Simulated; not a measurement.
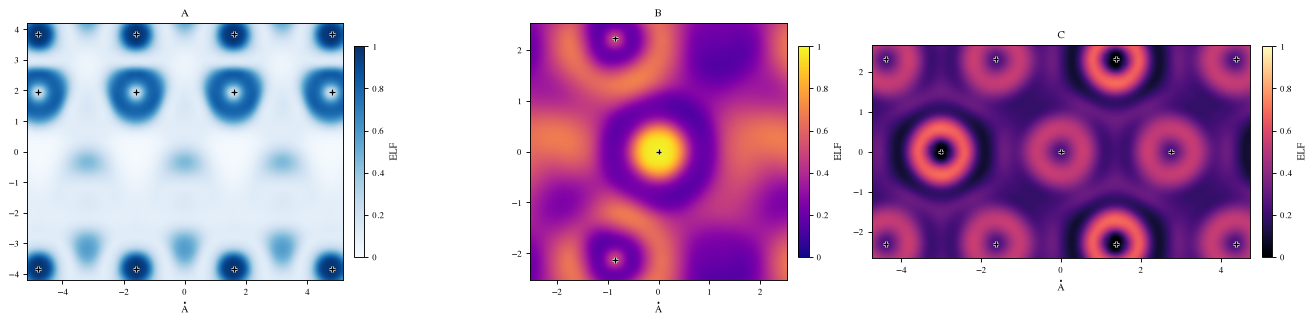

The electron localisation function of 3 systems, each on a plane through atoms (crosses mark nuclei in the plane).

These are results of Kohn-Sham DFT of a periodic cell, LDA, built-in PAW, not measurements.

System 1: CoO, the (100) plane of the conventional cell. Space group R3m; a structure from a database of computed crystals, not necessarily the ambient phase; computed pressure about −16 GPa in this cell; spin-polarised.

System 2: CoSi, the (100) plane of the conventional cell. Space group P2₁3; the program warned that a starting moment wasn't kept; spin-polarised, but the moments vanished.

```
CELL_PARAMETERS angstrom
4.35038 0.00000 0.00000
0.00000 4.35038 0.00000
0.00000 0.00000 4.35038
ATOMIC_POSITIONS crystal
Co 0.85432 0.64568 0.35432
Co 0.64568 0.35432 0.85432
Co 0.35432 0.85432 0.64568
Co 0.14568 0.14568 0.14568
Si 0.15693 0.34307 0.65693
Si 0.34307 0.65693 0.15693
Si 0.65693 0.15693 0.34307
Si 0.84307 0.84307 0.84307
```

System 3: TiPd₂, the (11̄0) plane of the conventional cell. Space group I4/mmm; a structure from a database of computed crystals, not necessarily the ambient phase; computed pressure about −13 GPa in this cell.

```
Pd Ti
1.0
     3.27480    0.00000    0.00000
     0.00000    3.27480    0.00000
     0.00000    0.00000    8.77647
Pd Ti
4 2
Direct
  0.00000 0.00000 0.34314
  0.50000 0.50000 0.84314
  0.00000 0.00000 0.65686
  0.50000 0.50000 0.15687
  0.00000 0.00000 0.00000
  0.50000 0.50000 0.50000
```

Q: Which map belongs to which system?

A: Panel A is system 1, CoO: the plane holds Co and O. Co–O (1.91 Å): the ELF peaks at about 0.85 in the valence shell of O, 0.6 Å from its nucleus, and is about 0.20 at the midpoint (no localised pair shows between them). Panel B is system 2, CoSi: the plane holds Co and Si. Co–Si (2.29 Å): the ELF peaks at about 0.65 in the valence shell of Si, 0.9 Å from its nucleus, and is about 0.45 at the midpoint. Panel C is system 3, TiPd₂: the plane holds Pd and Ti. Ti–Pd (2.69 Å): the ELF is about 0.30 at the midpoint; no shared electron pair shows on this line.

Time and hardware: 3 timed runs behind this (inputs of 2 to 8 atoms) needed 3.7 to 50 s of wall time each, on 2 to 4 threads of AMD EPYC 7R43 (Zen 3). Of these: LDA single point (3 atoms), 4.1 s on 2 threads; LDA cell relaxation (8 atoms), 50 s on 4 threads. Launch command of the longest: `dft run input.yaml --threads 4 --pin off --max-ram 11264MiB --backend cpu --events-out ev --progress --plain --runs-dir out`. The times give a sense of scale, and aren't a controlled comparison. The hosts were shared, so the times are rough. The program was a development build.
